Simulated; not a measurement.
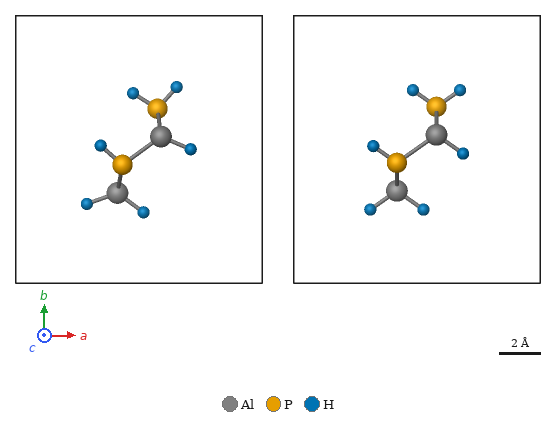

Two geometries of a wire of composition AlPH3, drawn at one scale. One is the start of a relaxation, the other its converged end. Style: ball-and-stick. Shown: the 2 repeat of the cell, with the vacuum cut short, along the c axis.

These are results of DFT PBE, scalar-relativistic, plane waves, PAW, not measurements. (plane-wave cutoff 420 eV; k-point mesh 1 × 1 × 9; occupations gaussian; smearing width 0.05 eV; no spin polarisation; cell relaxed at fixed a, b, alpha, beta, gamma; force threshold 0.02 eV/Å; at most 45 steps)

Q: Which one is relaxed?

A: The left one is the relaxed one. Case: wire along [1 1 0], 4 atoms a period, capped with H. Over 8 accepted moves (10 points after the start) the energy falls by 0.218 eV per cell of the calculation. Largest force component: 0.92 eV/Å at the start, 0.0035 eV/Å at the end. The line search rejected the trial step at point 5 of the run, counted from 0. The SCF was repeated once at an unchanged geometry on a basis and grid sized afresh for the cell, which shifted the energy by 2.9 meV per cell of the calculation at most. The atom that moves furthest relative to the centre of the atoms is an H atom (0.39 Å). By element the largest moves are H 0.39 Å, P 0.20 Å, Al 0.15 Å. Along the periodic axis the drawn cell goes c 7.788 → 7.997 Å (+2.7 %). Some distances before and after: Al–P 2.385 → 2.446 Å, Al–P 2.385 → 2.346 Å, Al–H 1.600 → 1.588 Å, H–P 1.420 → 1.425 Å. Bond angles that change, for instance: H–Al–H 109.5° → 123.8°, P–Al–H 109.5° → 120.7°, H–P–H 109.5° → 99.2°.

Time and hardware: a run of the PBE cell relaxation behind this (10 atoms in its input) took 49 s of wall time on 4 threads of Intel Xeon Platinum 8259CL (Skylake/Cascade Lake), with a peak memory of 1 GiB. Command: `dft run input.yaml --threads 4 --pin off --max-ram 11264MiB --backend cpu --events-out ev --progress --plain --runs-dir out`. The host was shared, so the time is rough. The program was a development build.
